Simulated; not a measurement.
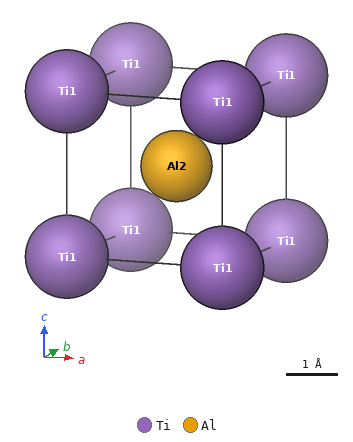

The structure (spheres-only view of the cell of the calculation, seen slightly off an axis; atoms are numbered from 1 in the order of the input).

**What a change does: single-point calculation on TiAl**

System: TiAl (Pm-3m, 2 atoms in the cell).
Method of the first run: DFT PBEsol, scalar-relativistic, plane waves, PAW, no spin polarisation.

The structure derives from a Materials Project entry. Text and figures count atoms from 1; the logs count them from 0 in places.

**Input file, the first run**
```yaml
crystal:
  lattice:
    - [3.3007903606, 0.0, 0.0]
    - [0.0, 3.3007903606, 0.0]
    - [0.0, 0.0, 3.3007903606]
  atoms:
    - { symbol: Ti, position: [0.0, 0.0, 0.0] }
    - { symbol: Al, position: [0.5, 0.5, 0.5] }
basis:
  ecutwfc: 420
kpoints:
  mp_grid: { grid: [14, 14, 14] }
hamiltonian:
  xc: pbesol
scf:
  occupations: { method: gaussian, width: 0.1 }
output:
  forces: true
  stress: true
  eigenvalues: true
```

Hardware: 1 thread of an Arm (aarch64) CPU, shared host.

**Output, shortened to warnings, some set-up lines, iterations and results (the first run)**
```
Basis set: ecut = 420 eV, 739 PW (Γ), exchange–correlation on 48×48×48 points (8 copies of the dense FFT grid, shifted against one another)
Symmetry: 48 space group operations
k-points: 120 of 2744
Initial density: superposition of atomic densities (neutral atoms: chi_scale 0, normalization atom), corrected by the library's trained network
[...]
SCF iter   1: F=—  HF=-2998.801832 eV  |F-HF|=—  |Δ(HF+E_count)|=         —  Δρ=4.11e-3  dr2=8.33e-3  ethr=1.77e-3  ⟨swp⟩=5.0  Hψ=7340  notcnv=0
SCF iter   2: F=—  HF=-2998.800511 eV  |F-HF|=—  |Δ(HF+E_count)|=   1.32e-3  Δρ=2.76e-3  dr2=5.02e-3  ethr=5.55e-5  ⟨swp⟩=1.0  Hψ=2400  notcnv=0
SCF iter   3: F=—  HF=-2998.799170 eV  |F-HF|=—  |Δ(HF+E_count)|=   1.34e-3  Δρ=5.12e-4  dr2=7.00e-5  ethr=3.35e-5  ⟨swp⟩=2.0  Hψ=1788  notcnv=0
SCF iter   4: F=—  HF=-2998.799145 eV  |F-HF|=—  |Δ(HF+E_count)|=   2.53e-5  Δρ=8.12e-5  dr2=1.44e-6  ethr=4.67e-7  ⟨swp⟩=2.5  Hψ=2096  notcnv=0
SCF iter   5: F=-2998.799144 eV  HF=-2998.799144 eV  |F-HF|=2.77e-8  |Δ(HF+E_count)|=   9.12e-7  Δρ=8.90e-6  dr2=3.13e-8  ethr=9.61e-9  ⟨swp⟩=2.4  Hψ=1878  notcnv=0
SCF iter   6: F=-2998.799144 eV  HF=-2998.799144 eV  |F-HF|=8.19e-12  |Δ(HF+E_count)|=   1.26e-8  Δρ=5.14e-7  dr2=4.16e-11  ethr=2.09e-10  ⟨swp⟩=2.5  Hψ=4579  notcnv=0
SCF 1 converged in 6 iterations: F = -2998.799144 eV  dr2 = 4.16e-11
SCF converged after 6 iterations
Free energy (F): -2998.799144 eV
Harris-Foulkes:  -2998.799144 eV  (|F-HF|=8.19e-12)
Internal energy: -2998.785198 eV  (E = F + TS)
E sigma→0 (E₀):  -2998.792171 eV
Entropy (-TS):   -0.013946 eV (-6.973 meV/atom)
Fermi energy:    9.920020 eV
--- Per-component energies (eV) ---
  E_band       = -184.547902
  E_kinetic    = 292.039148
  E_local      = -1078.904700  (includes V_loc(G=0)·N_el)
  E_nonlocal   = 20.279085
  E_hartree    = 452.566400
  E_xc         = -134.793071
  E_vxc        = -148.938955  (∫ρ·V_xc dr)
  E_paw        = -1477.295729  (= ΣΔE_a)
  E_vpaw       = -174.155411  (= ΣTr[D̂ρ^β])
  E_aug_tail   = 0.000116  (compensation charges beyond the density's cutoff)
  E_ewald      = -1072.834969
  E_core_change = 0.158523  (= ΣΔE_core)
  E_smearing   = -0.013946  (= −TS)
  E_closure    = 0.000000  (closes the sum)
  Σ components = -2998.799144   (vs F -2998.799144, Δ=0.00e0)
--- Forces (eV/Å), atoms counted from 1 ---
  atom   1  Ti     0.00000000    -0.00000000    -0.00000000
  atom   2  Al     0.00000000     0.00000000    -0.00000000
  max |Σ_I F_I| component: 1.97e-31 eV/Å
--- Stress (GPa, compression-positive) ---
      -12.170829      -0.000000       0.000000
       -0.000000     -12.170829       0.000000
        0.000000       0.000000     -12.170829
  P = ⅓ Tr σ = -12.1708 GPa (-121.708 kbar)
```

The input of the second run differs as follows (lines with − go, lines with + come):
```diff
-    - [3.3007903606, 0.0, 0.0]
-    - [0.0, 3.3007903606, 0.0]
-    - [0.0, 0.0, 3.3007903606]
+    - [3.3099142742, 0.0, 0.0]
+    - [0.0, 3.3099142742, 0.0]
+    - [0.0, 0.0, 3.3099142742]
-  xc: pbesol
+  xc: pbe
+  populations: true
```

Predict how the results change.

The total energies belong to different methods, so their difference says nothing on which is more stable or more accurate. The pressure goes from −12.17 to −10.09 GPa. The volume per atom goes from 17.98 to 18.13 Å³. The functional changes from PBEsol to PBE. The number of SCF iterations is the same.

**Output, shortened to warnings, some set-up lines, iterations and results (the second run)**
```
Basis set: ecut = 420 eV, 739 PW (Γ), exchange–correlation on 48×48×48 points (8 copies of the dense FFT grid, shifted against one another)
Symmetry: 48 space group operations
k-points: 120 of 2744
Initial density: superposition of atomic densities (neutral atoms: chi_scale 0, normalization atom), corrected by the library's trained network
[...]
SCF iter   1: F=—  HF=-3037.572593 eV  |F-HF|=—  |Δ(HF+E_count)|=         —  Δρ=5.81e-3  dr2=1.58e-2  ethr=1.77e-3  ⟨swp⟩=5.0  Hψ=7336  notcnv=0
SCF iter   2: F=—  HF=-3037.570997 eV  |F-HF|=—  |Δ(HF+E_count)|=   1.60e-3  Δρ=3.61e-3  dr2=7.27e-3  ethr=1.06e-4  ⟨swp⟩=1.0  Hψ=2400  notcnv=0
SCF iter   3: F=—  HF=-3037.569509 eV  |F-HF|=—  |Δ(HF+E_count)|=   1.49e-3  Δρ=3.28e-4  dr2=9.43e-6  ethr=4.84e-5  ⟨swp⟩=2.1  Hψ=1706  notcnv=0
SCF iter   4: F=—  HF=-3037.569506 eV  |F-HF|=—  |Δ(HF+E_count)|=   3.62e-6  Δρ=8.46e-5  dr2=2.19e-6  ethr=6.29e-8  ⟨swp⟩=2.3  Hψ=2218  notcnv=0
SCF iter   5: F=-3037.569505 eV  HF=-3037.569505 eV  |F-HF|=3.73e-9  |Δ(HF+E_count)|=   6.04e-7  Δρ=8.09e-6  dr2=7.61e-9  ethr=1.46e-8  ⟨swp⟩=3.0  Hψ=2367  notcnv=0
SCF iter   6: F=-3037.569505 eV  HF=-3037.569505 eV  |F-HF|=3.14e-11  |Δ(HF+E_count)|=   4.82e-9  Δρ=8.48e-7  dr2=1.05e-10  ethr=5.08e-11  ⟨swp⟩=2.5  Hψ=4538  notcnv=0
SCF 1 converged in 6 iterations: F = -3037.569505 eV  dr2 = 1.05e-10
SCF converged after 6 iterations
Free energy (F): -3037.569505 eV
Harris-Foulkes:  -3037.569505 eV  (|F-HF|=3.14e-11)
Internal energy: -3037.555564 eV  (E = F + TS)
E sigma→0 (E₀):  -3037.562534 eV
Entropy (-TS):   -0.013941 eV (-6.970 meV/atom)
Fermi energy:    9.920384 eV
--- Per-component energies (eV) ---
  E_band       = -185.899828
  E_kinetic    = 291.989995
  E_local      = -1082.282618  (includes V_loc(G=0)·N_el)
  E_nonlocal   = 18.967988
  E_hartree    = 454.642088
  E_xc         = -135.951075
  E_vxc        = -149.227794  (∫ρ·V_xc dr)
  E_paw        = -1515.044402  (= ΣΔE_a)
  E_vpaw       = -174.631442  (= ΣTr[D̂ρ^β])
  E_aug_tail   = 0.000116  (compensation charges beyond the density's cutoff)
  E_ewald      = -1069.877656
  E_smearing   = -0.013941  (= −TS)
  E_closure    = -0.000000  (closes the sum)
  Σ components = -3037.569505   (vs F -3037.569505, Δ=0.00e0)
--- Forces (eV/Å), atoms counted from 1 ---
  atom   1  Ti    -0.00000000     0.00000000    -0.00000000
  atom   2  Al    -0.00000000    -0.00000000     0.00000000
  max |Σ_I F_I| component: 6.25e-31 eV/Å
--- Stress (GPa, compression-positive) ---
      -10.088343      -0.000000       0.000000
        0.000000     -10.088343       0.000000
       -0.000000       0.000000     -10.088343
  P = ⅓ Tr σ = -10.0883 GPa (-100.883 kbar)
--- Löwdin populations: 2 sites ---
  site symbol       q [e]
     0     Ti     11.4593
     1     Al      3.4438
  spilling = 0.006463 (of n_electrons = 15.000000)
```

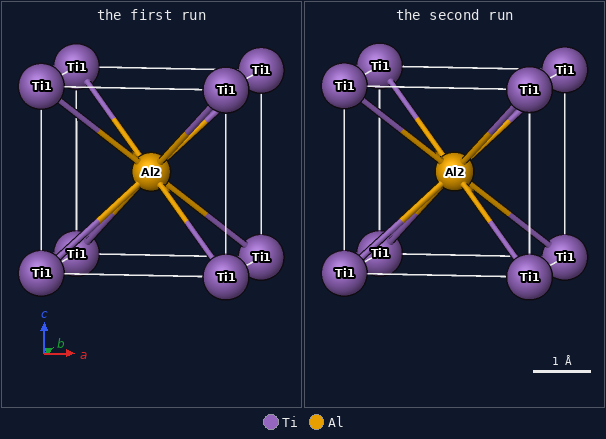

The two input geometries at one scale (ball-and-stick view of the cell of the calculation, seen slightly off an axis). No atom moves by more than 0.005 Å relative to the cell. The drawn cell changes as follows: a = b = c 3.301 → 3.310 Å (+0.3 %); the volume changes by +0.8 %. Among the contacts that change: Ti1–Al2 2.859 → 2.866 Å.

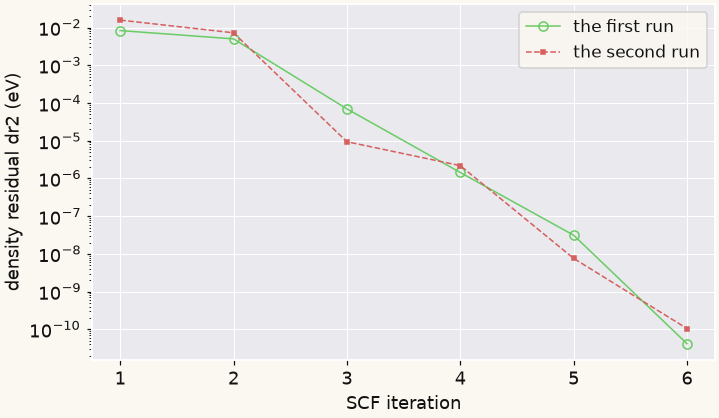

Convergence of the two runs: density residual dr2 against the SCF iteration. The first run takes 6 iterations in all, and the second run takes 6.

**The two runs side by side**

| quantity | the first run | the second run |
| --- | --- | --- |
| outcome | converged | converged |
| free energy per atom (eV) | −1499.3996 | −1518.7848 |
| energy per atom, smearing taken to zero (eV) | −1499.3961 | −1518.7813 |
| gap on the mesh (eV) | 0.00 | 0.00 |
| pressure (GPa) | −12.17 | −10.09 |
| volume per atom (Å³) | 17.98 | 18.13 |
| largest force (eV/Å) | 0.000 | 0.000 |
| SCF iterations | 6 | 6 |
| irreducible k-points | 120 | 120 |
| plane waves at Γ | 739 | 739 |
| wall time (shared host) | 3 s | 3.7 s |

For the first run: The cell is under a tension of 12.2 GPa at this level, so it is not at its volume of zero pressure. For the second run: The cell is under a tension of 10.1 GPa at this level, so it is not at its volume of zero pressure.
